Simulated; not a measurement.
# Energy of InSb along an even scaling of the cell

System: InSb (Pmm2, 2 atoms in the cell).
Method: DFT PBE, scalar-relativistic, plane waves, PAW, PAW set soft_1, no spin polarisation.

The 7 runs differ only in the geometry, by an even scaling of the cell at fixed fractional positions. The structure derives from a Materials Project entry.

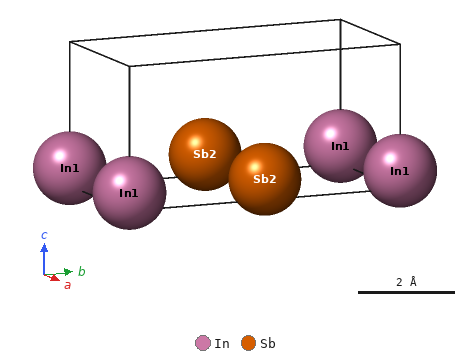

Figure 1. The structure of run 4 (spheres-only view of the cell of the calculation, seen slightly off an axis; atoms are numbered from 1 in the order of the input). An atom can appear more than once, as a periodic image.

## Input of run 4
```yaml
crystal:
  lattice:
    - [3.0908962324, 0.0, 0.0]
    - [0.0, 6.2337439221, 0.0]
    - [0.0, 0.0, 3.0908537438]
  atoms:
    - { symbol: In, position: [0.0, 0.0, 0.1241832772] }
    - { symbol: Sb, position: [0.0, 0.5, 0.1419934831] }
basis:
  ecutwfc: 420
kpoints:
  mp_grid: { grid: [14, 8, 14] }
hamiltonian:
  xc: pbe
  pseudopotentials: { kind: paw, paw: { folder: soft_1 } }
scf:
  occupations: { method: gaussian, width: 0.15 }
output:
  forces: true
  stress: true
  eigenvalues: true
```

Command:
```bash
dft run input.yaml --threads 2 --pin off --max-ram 4096MiB --backend cpu --events-out ev --progress --plain --runs-dir out
```

Lattice vectors (Å) and fractional positions of run 4:
```
   3.090896    0.000000    0.000000
   0.000000    6.233744    0.000000
   0.000000    0.000000    3.090854
In  0.000000  0.000000  0.124183
Sb  0.000000  0.500000  0.141993
```

Run 5 differs from it as follows:
```diff
-    - [3.0908962324, 0.0, 0.0]
-    - [0.0, 6.2337439221, 0.0]
-    - [0.0, 0.0, 3.0908537438]
+    - [3.1181262308, 0.0, 0.0]
+    - [0.0, 6.2886615977, 0.0]
+    - [0.0, 0.0, 3.1180833678]
```

## Results, with one run withheld

| run | volume per atom (Å³) | free energy per atom, from the lowest run given (meV) | pressure (GPa) |
| --- | --- | --- | --- |
| 1 | 27.395 | 30.29 | 4.42 |
| 2 | 28.189 | 12.74 | 2.71 |
| 3 | 28.983 | 3.02 | 1.25 |
| 4 | 29.777 | 0.00 | 0.00 |
| 5 | 30.571 | ? | ? |
| 6 | 31.365 | 10.25 | −1.96 |
| 7 | 32.159 | 21.92 | −2.72 |

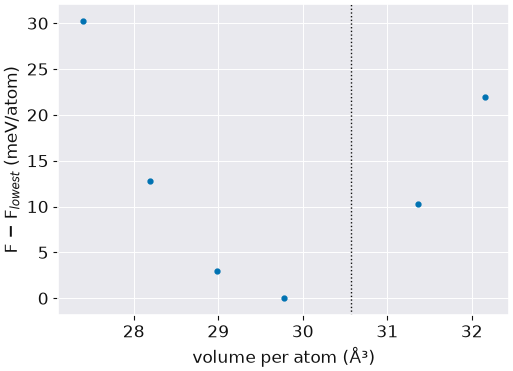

Figure 2. Free energy per atom of the runs given; the dotted line marks run 5.

Fit the runs given and predict run 5.

A cubic polynomial in V^(−2/3) (the Birch–Murnaghan form), fitted to the 6 runs given, misses them by at most 0.01 meV per atom. With x = V^(−2/3) − 0.10459 Å⁻², it reads F = 0.21888 + 839.04 x + 8.3674e+05 x² + 3.9776e+06 x³ (meV per atom). At run 5 it gives 2.69 meV per atom, and the run itself gives 2.69. The slope of the fit gives a pressure −dF/dV of −1.06 GPa there, and the run prints −1.06 GPa. The fit has its minimum at 29.779 Å³ per atom, where V d²F/dV² gives 43 GPa. Cell shape and fractional positions are held, so this is the stiffness under even scaling; the relaxed bulk modulus wasn't computed.

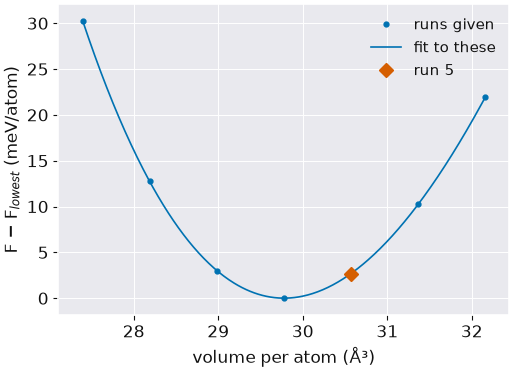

Figure 3. The fit and the withheld run.

## Output, shortened to warnings, some set-up lines, iterations and results (run 5)
```
Basis set: ecut = 420 eV, 1205 PW (Γ), exchange–correlation on 48×90×48 points (8 copies of the dense FFT grid, shifted against one another)
Symmetry: 4 space group operations
k-points: 320 of 1568 (time reversal used)
Initial density: superposition of atomic densities (chi_scale 0.1, normalization cell, long waves kept (reshape's long-wave potential 0.06 eV rms))
[...]
SCF iter   1: F=—  HF=-12082.627173 eV  |F-HF|=—  |Δ(HF+E_count)|=         —  Δρ=2.19e-2  dr2=1.49e0  ethr=3.10e-3  ⟨swp⟩=5.8  Hψ=29063  notcnv=0
SCF iter   2: F=—  HF=-12082.448023 eV  |F-HF|=—  |Δ(HF+E_count)|=   1.79e-1  Δρ=1.31e-2  dr2=5.77e-1  ethr=3.10e-3  ⟨swp⟩=2.0  Hψ=9005  notcnv=0  defer=4
SCF iter   3: F=—  HF=-12082.350383 eV  |F-HF|=—  |Δ(HF+E_count)|=   9.76e-2  Δρ=2.05e-3  dr2=3.30e-3  ethr=2.06e-3  ⟨swp⟩=2.3  Hψ=7565  notcnv=0  defer=27
SCF iter   4: F=—  HF=-12082.351938 eV  |F-HF|=—  |Δ(HF+E_count)|=   1.56e-3  Δρ=1.11e-3  dr2=1.06e-3  ethr=1.18e-5  ⟨swp⟩=2.6  Hψ=12064  notcnv=0  defer=36
SCF iter   5: F=—  HF=-12082.352323 eV  |F-HF|=—  |Δ(HF+E_count)|=   3.85e-4  Δρ=3.26e-4  dr2=1.90e-4  ethr=3.80e-6  ⟨swp⟩=2.1  Hψ=7010  notcnv=0  defer=36
SCF iter   6: F=—  HF=-12082.352341 eV  |F-HF|=—  |Δ(HF+E_count)|=   1.80e-5  Δρ=8.06e-5  dr2=1.31e-5  ethr=6.80e-7  ⟨swp⟩=2.2  Hψ=7134  notcnv=0  defer=36
SCF iter   7: F=—  HF=-12082.352339 eV  |F-HF|=—  |Δ(HF+E_count)|=   2.39e-6  Δρ=2.52e-5  dr2=4.46e-7  ethr=4.67e-8  ⟨swp⟩=2.3  Hψ=7509  notcnv=0  defer=36
SCF iter   8: F=-12082.352339 eV  HF=-12082.352339 eV  |F-HF|=7.40e-10  |Δ(HF+E_count)|=   9.76e-8  Δρ=4.55e-6  dr2=1.87e-8  ethr=3.57e-10  ⟨swp⟩=7.4  Hψ=28638  notcnv=0
SCF 1 converged in 8 iterations: F = -12082.352339 eV  dr2 = 1.87e-8
SCF converged after 8 iterations
Free energy (F): -12082.352339 eV
Harris-Foulkes:  -12082.352339 eV  (|F-HF|=7.40e-10)
Internal energy: -12082.339438 eV  (E = F + TS)
E sigma→0 (E₀):  -12082.345888 eV
Entropy (-TS):   -0.012901 eV (-6.451 meV/atom)
Fermi energy:    8.941150 eV
--- Per-component energies (eV) ---
  E_band       = -219.554873
  E_kinetic    = 377.822273
  E_local      = -2735.995202  (includes V_loc(G=0)·N_el)
  E_nonlocal   = 715.913930
  E_hartree    = 1116.187068
  E_xc         = -241.606795
  E_vxc        = -179.684397  (∫ρ·V_xc dr)
  E_paw        = -8750.227576  (= ΣΔE_a)
  E_vpaw       = -629.983407  (= ΣTr[D̂ρ^β])
  E_aug_tail   = 0.000284  (compensation charges beyond the density's cutoff)
  E_ewald      = -2564.433419
  E_smearing   = -0.012901  (= −TS)
  E_closure    = 0.000000  (closes the sum)
  Σ components = -12082.352339   (vs F -12082.352339, Δ=0.00e0)
--- Forces (eV/Å), atoms counted from 1 ---
  atom   1  In     0.00000000     0.00000000     0.00294239
  atom   2  Sb     0.00000000     0.00000000    -0.00294312
  max |Σ_I F_I| component: 7.34e-7 eV/Å
--- Stress (GPa, compression-positive) ---
       -1.088664       0.000000       0.000000
        0.000000      -1.013164       0.000000
        0.000000       0.000000      -1.079716
  P = ⅓ Tr σ = -1.0605 GPa (-10.605 kbar)
```

Run times: 7 timed runs behind this (PBE single point; inputs of 2 atoms) took 16 to 18 s of wall time each (median 18 s), on 2 threads of Arm Neoverse V1. The hosts were shared with other jobs. The program was a development build.
